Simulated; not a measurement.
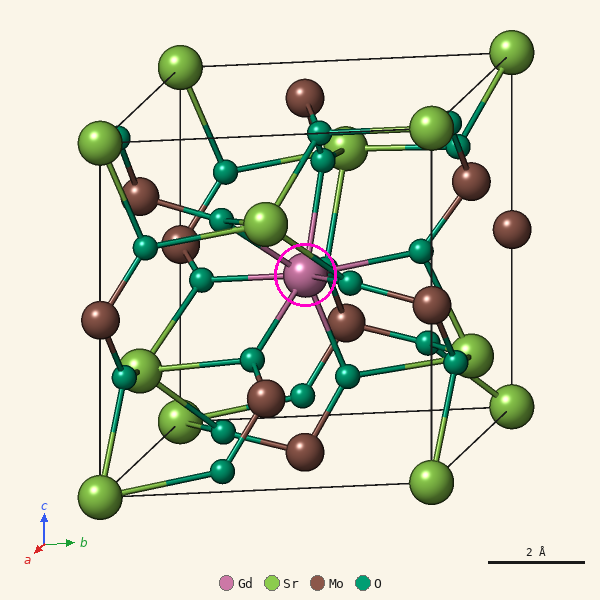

A ball-and-stick rendering, viewed slightly off an axis. Thin lines show the supercell, with boundary atoms drawn in all their periodic places. The host is SrMoO$_{4}$, in a cell of 24 sites, and the cell is neutral. A ring marks the defect's site.

Name the defect and give its surroundings.

Answer. Gadolinium on a strontium site (a substitutional impurity). It is bonded to eight O at about 2.4 to 2.5 Å.

The atoms were relaxed in the host's cell with the program, DFT PBEsol+U, scalar-relativistic, plane waves, PAW.

Timing: a run of the PBEsol+U relaxation behind this (24 atoms in its input) took 51 s of wall time on 8 threads of Arm Neoverse V1, with a peak memory of 1.6 GiB. The machine was shared with other jobs. The program was a development build.
